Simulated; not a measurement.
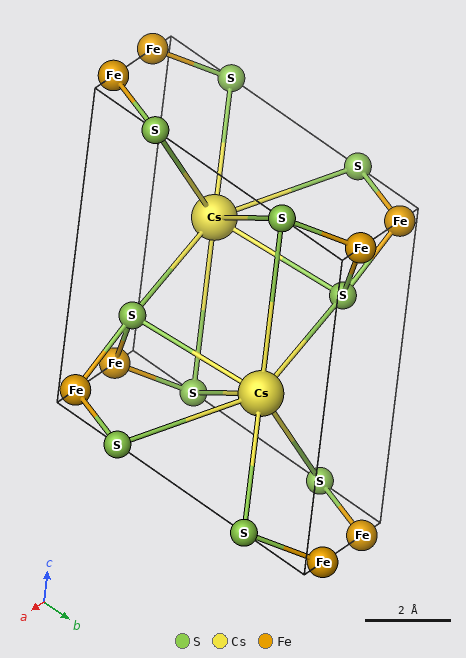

The figure gives a ball-and-stick picture of the atoms, viewed slightly off an axis. The cell (the run's own, in a reduced setting) is outlined; an atom on or near a face, edge or corner is repeated at each equivalent position.

```cif
data_structure
_symmetry_space_group_name_H-M 'P 1'
_symmetry_Int_Tables_number 1
_cell_length_a 5.4582
_cell_length_b 7.1802
_cell_length_c 7.5074
_cell_angle_alpha 118.569
_cell_angle_beta 111.317
_cell_angle_gamma 90.000
_cell_volume 235.22
loop_
_atom_site_label
_atom_site_type_symbol
_atom_site_fract_x
_atom_site_fract_y
_atom_site_fract_z
_atom_site_occupancy
S1 S 0.00000 0.24400 0.00000 1
S2 S 0.00000 0.75600 0.00000 1
Cs1 Cs 0.32900 0.32900 0.65800 1
Cs2 Cs 0.67100 0.67100 0.34200 1
Fe1 Fe 0.24200 0.00000 0.00000 1
Fe2 Fe 0.75800 0.00000 0.00000 1
S3 S 0.65100 0.15100 0.30200 1
S4 S 0.34900 0.84900 0.69800 1
```

Calculation details: DFT, PAW plane waves, r2SCAN; E_cut = 500 eV, k-points about 0.36 Å⁻¹ apart, Fermi-Dirac smearing of 0.1 eV, collinear spins.

Which atoms carry moments, and how do they order in this cell?

In the lowest state found: antiferromagnetic (within this cell). Site moments: 1 Fe +3.3 μB and 1 Fe −3.3 μB. The net spin moment of the whole cell is 0.0 μB.

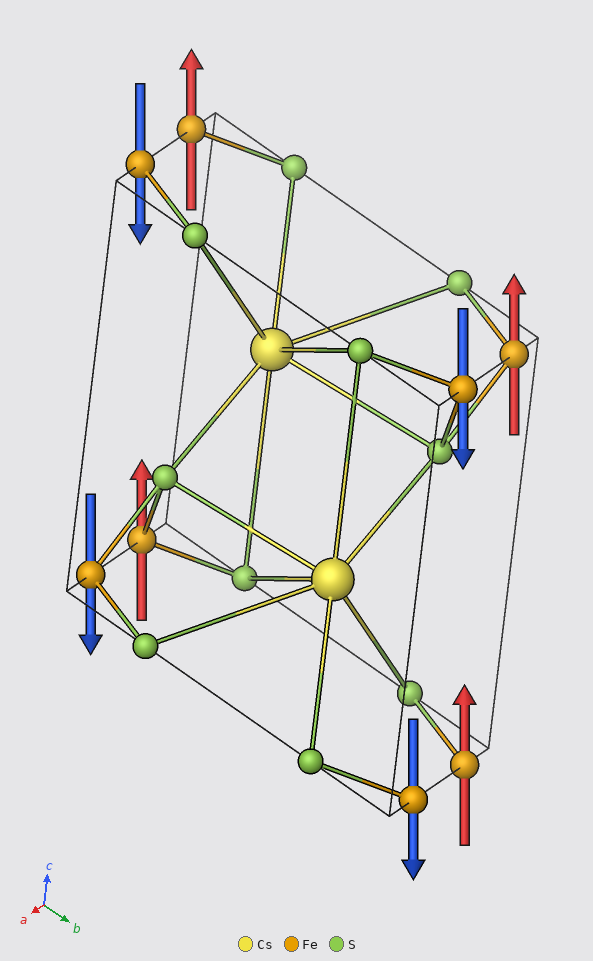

Arrows are the site magnetic moments above 0.25 μB (those induced on non-metal atoms are left out); longer means larger, and red and blue are up and down (without spin-orbit coupling the axis itself is arbitrary).

What is drawn is a structure as deposited in the Crystallography Open Database, scaled to 102.1 % of the listed volume; it hasn't been relaxed. It was the input of a calculation with the program.

The run behind this (8 atoms in its input) took 4.8 min of wall time on one thread (processor not recorded). The program was a development build.
